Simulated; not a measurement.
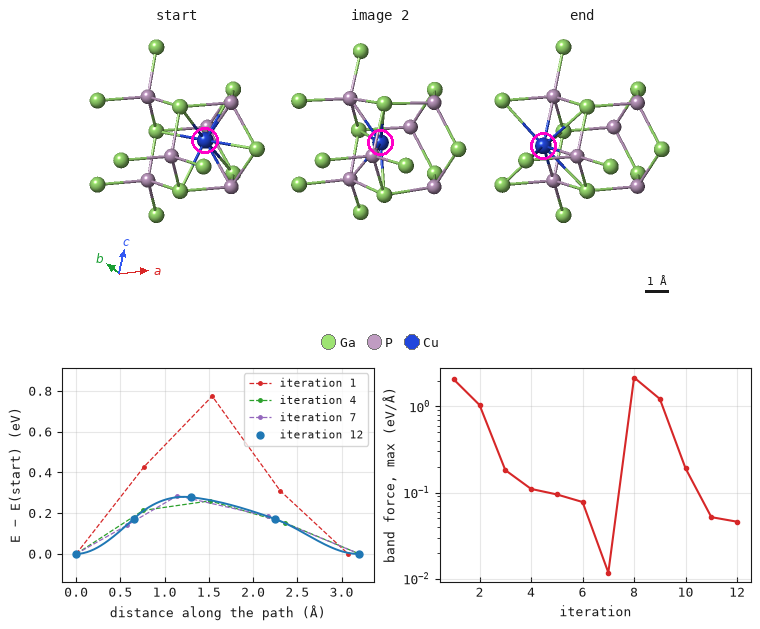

A nudged-elastic-band calculation for a defect cell of composition Ga6CuP6 (13 atoms in the cell). Images are numbered from 0 (start) to 4 (end). The plot follows the band through its iterations. The picture is a ball-and-stick view of the atoms within 4.6 Å of the middle of the path, seen slightly off an axis. The moving atom is ringed, with any periodic copies. Bonds to atoms that aren't drawn are left out.

The calculation used DFT PBE, scalar-relativistic, plane waves, PAW.

Input
```yaml
crystal:
  lattice:
    - [0.0, 0.0, 6.3938253833]
    - [-5.8216461941, -3.3611289973, 0.0]
    - [5.8216461941, -3.3611289973, 0.0]
  atoms:
    - { symbol: Ga, position: [0.5039247857, 0.3333640211, 0.3333638844], spin: 0.02 }
    - { symbol: Ga, position: [0.5039827462, 0.9999693123, 0.6665061392], spin: 0.02 }
    - { symbol: Ga, position: [0.5039707113, 0.6665200701, -3.05511e-05], spin: 0.02 }
    - { symbol: Ga, position: [0.9954798373, 0.3343923336, 1.000346113], spin: 0.01 }
    - { symbol: Ga, position: [0.9954611226, 1.0002411616, 0.3344605464], spin: 0.01 }
    - { symbol: Ga, position: [0.9955382308, 0.6659991315, 0.6661052116], spin: 0.01 }
    - { symbol: P, position: [0.8750640939, 0.3316123713, 0.3316892662], spin: 0.02 }
    - { symbol: P, position: [0.8750998498, 1.000172975, 0.6689890043], spin: 0.02 }
    - { symbol: P, position: [0.8750905571, 0.6688606478, 0.0002510978], spin: 0.02 }
    - { symbol: P, position: [0.3729576763, 0.3335913099, 0.9999520973], spin: 0.03 }
    - { symbol: P, position: [0.3729260309, 0.9999504309, 0.3335599452], spin: 0.03 }
    - { symbol: P, position: [0.3730352272, 0.6662552739, 0.6662574105], spin: 0.03 }
    - { symbol: Cu, position: [0.2396735944, -0.0001361231, -0.0001901637], spin: 0.07 }
basis:
  ecutwfc: 420
  xc_grid: 2
kpoints:
  mp_grid: { grid: [2, 3, 3], shift: [0.5, 0.0, 0.0] }
hamiltonian:
  xc: pbe
scf:
  occupations: { method: gaussian, width: 0.02 }
output:
  forces: true
magnetization:
  spin_polarized: true
neb:
  images: 3
  f_tol: 0.05
  max_iterations: 70
  order_check: false
  final_atoms:
    - { symbol: Ga, position: [0.4954798373, 0.3340462206, 0.3343923336] }
    - { symbol: Ga, position: [0.4955382308, 0.9998939198, 0.6659991315] }
    - { symbol: Ga, position: [0.4954611226, 0.6657806152, 0.0002411616] }
    - { symbol: Ga, position: [1.0039827462, 0.333463173, 0.9999693123] }
    - { symbol: Ga, position: [1.0039247857, 1.0000001366, 0.3333640211] }
    - { symbol: Ga, position: [1.0039707113, 0.6665506212, 0.6665200701] }
    - { symbol: P, position: [0.8729576763, 0.3336392127, 0.3335913099] }
    - { symbol: P, position: [0.8730352272, 0.9999978634, 0.6662552739] }
    - { symbol: P, position: [0.8729260309, 0.6663904857, -4.95691e-05] }
    - { symbol: P, position: [0.3750998498, 0.3311839707, 1.000172975] }
    - { symbol: P, position: [0.3750640939, 0.9999231051, 0.3316123713] }
    - { symbol: P, position: [0.3750905571, 0.66860955, 0.6688606478] }
    - { symbol: Cu, position: [-0.2603264056, 5.40406e-05, -0.0001361231] }
```

Command:
```bash
dft run input.yaml --threads 4 --pin off --max-ram 10240MiB --backend cpu --events-out ev --progress --plain --runs-dir out
```

### Judge this run.

The run is converged, with reservations. The band converged in 12 iterations. The largest component of the band force went from 2.1 to 0.046 eV/Å. The climbing image converged on the top of the path. Its curvatures weren't checked. The first iteration put the highest image at 0.775 eV. The barrier is about 0.278 eV in both directions, with image 2 at the top; the ends have the same energy.

Limits of the set-up: the k-point mesh may be coarse for a cell with partly filled bands; the periodic images lie only 6.4 Å apart, so the values are limited by the cell's size.

Cost: 20 min on 4 threads of Arm Neoverse V2, on a shared host, peak memory 1.5 GiB.
